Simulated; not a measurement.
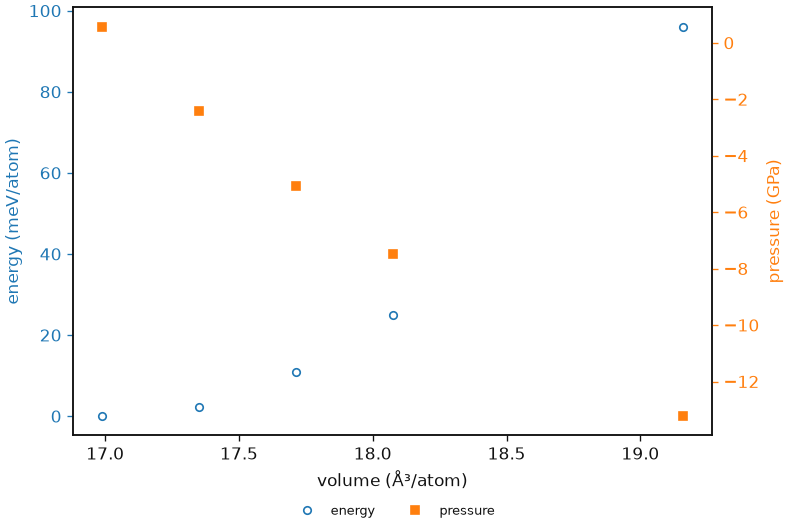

Plotted: energy and pressure against volume for TiO₂, space group R-3m (No. 166).

The given structure:
```yaml
crystal:
  lattice:
    - [1.49733, 0.86448, 6.98154]
    - [-1.49733, 0.86448, 6.98154]
    - [0.00000, -1.72897, 6.98154]
  atoms:
    - { symbol: Ti, position: [0.00000, 0.00000, 0.00000] }
    - { symbol: O, position: [0.37953, 0.37953, 0.37953] }
    - { symbol: O, position: [0.62047, 0.62047, 0.62047] }
```

Computed with an electronic-structure code: all-electron LAPW DFT, no spin polarisation; energies at scaled volumes of the given cell, shape and fractions fixed, counted from the fit's minimum, third-order Birch-Murnaghan fit. Level: LDA.

```json
{"setting": "k mesh", "value": "10×10×10"}
{"setting": "occupations", "value": "Fermi–Dirac"}
{"setting": "smearing width", "value": "0.05 eV"}
{"setting": "potentials", "value": "all electron LAPW, scalar relativistic"}
{"setting": "program settings", "value": "basis error eV/atom 0.002"}
```

The points at volume 18.44 Å³/atom and 18.80 Å³/atom are left out of the plot. What values does the calculation give there?

| volume (Å³/atom) | energy (meV/atom) | pressure (GPa) |
| --- | --- | --- |
| 18.44 | 44.26 | −9.60 |
| 18.80 | 68.12 | −11.51 |

Limits of the calculation: the fit and the printed pressures may not fully agree, or the minimum may lie near the end of the range; the atomic fractions, and in a volume scan the shape, are frozen while scaling, which makes layered, chain and framework solids too stiff.

Timing: a run of the LDA equation of state behind this (3 atoms in its input) took 8.9 min of wall time on 2 threads of Intel Xeon at 2.5 GHz (Skylake/Cascade Lake). The host was shared, and the program was a development build.
